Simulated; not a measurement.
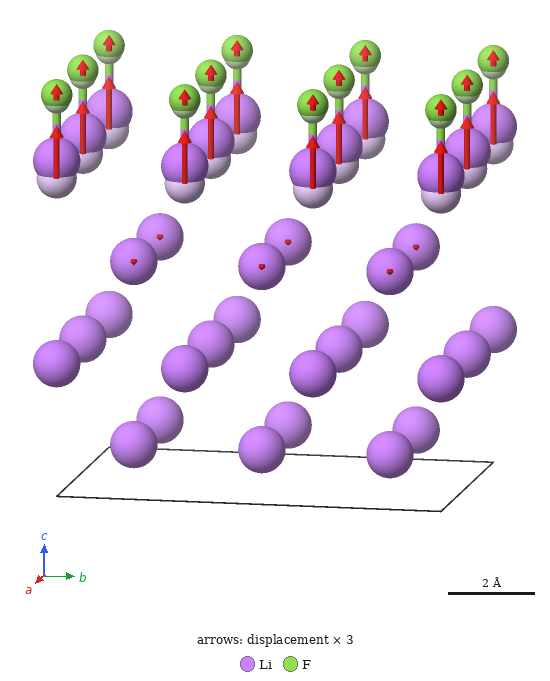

A constrained relaxation of a slab of composition Li4F (cut from the Fm-3m phase). The starting structure is drawn faded, the final one solid; red arrows show the displacements, magnified 3 times.

Style: ball-and-stick. Shown: the 2 × 3 repeat of the cell, outlined in the plane, without the vacuum, slightly off an axis.

Case: F put at a top Li site. The slab is the (1 0 0) face of Li with F on it. 2 atoms are held fixed.

All numbers below come from an electronic-structure code, DFT PBEsol, scalar-relativistic, plane waves, PAW. (plane-wave cutoff 420 eV; k-point mesh 9 × 9 × 1; occupations gaussian; smearing width 0.1 eV; no spin polarisation; dipole correction; atoms relaxed in a fixed cell; force threshold 0.03 eV/Å; at most 70 steps)

**Atoms of which element are displaced furthest, and by how much?**

Lithium: up to 0.42 Å, against 0.13 Å for fluorine.

**Describe the change and its energy.**

The atom that moves furthest is a Li atom (0.42 Å along the normal (+c)). Largest moves by element: Li 0.42 Å, F 0.13 Å. The cell stays as it was. Among the contacts that change: F–Li 1.860 → 1.568 Å. After 4 accepted moves (5 points after the start) the energy has fallen by 0.410 eV per cell of the calculation. Largest force component: 2.2 eV/Å at the start, 0.0038 eV/Å at the end. The line search rejected the trial step at point 2 of the run, counted from 0. The run took roughly 40 core-seconds on a shared host.

Limits of the set-up: the cell has an odd number of electrons but was run without spin polarisation; the periodic images lie only 3.1 Å apart, so the values are limited by the cell's size.
